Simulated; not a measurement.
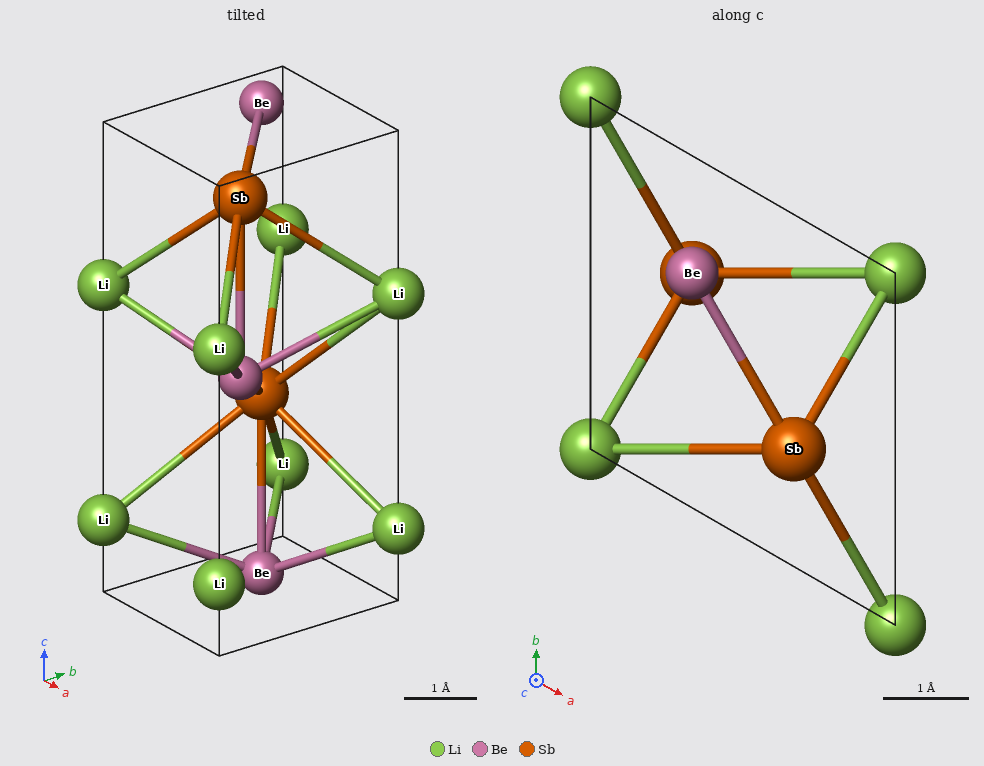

Structure drawing (ball-and-stick), viewed slightly off an axis and along the c axis. The conventional unit cell is outlined; an atom on or near a face, edge or corner is repeated at each equivalent position.

LiBeSb, space group P6_3mc (No. 186), a = 4.16 Å, b = 4.16 Å, c = 6.77 Å, α = 90.00°, β = 90.00°, γ = 120.00°.

Calculation details: DFT PBE, spin-orbit coupling, plane waves, PAW; a basis cut at 420 eV, the zone sampled with 9×9×4 points, Gaussian smearing of 0.02 eV, no moments seeded, so the run stays non-magnetic, spinor wavefunctions.

Is the electronic structure metallic or gapped?

Answer. A semiconductor at this level, with a gap of 0.72 eV on the k-mesh (the true edges may lie between mesh points, so the gap can be somewhat smaller).

It goes back to a structure as deposited in the Crystallography Open Database. Earlier steps of the study may have refined or changed the cell and positions. It went into a calculation with the program.

The run behind this (6 atoms in its input, 3 SCF iterations) needed 40 s on one thread of Intel Xeon 6975P-C (Granite Rapids). The command was `dft run input.yaml --threads 1 --pin off --max-ram 2560MiB --backend cpu --events-out ev --progress --plain --runs-dir out`. The host was shared with other jobs. The program was a development build.
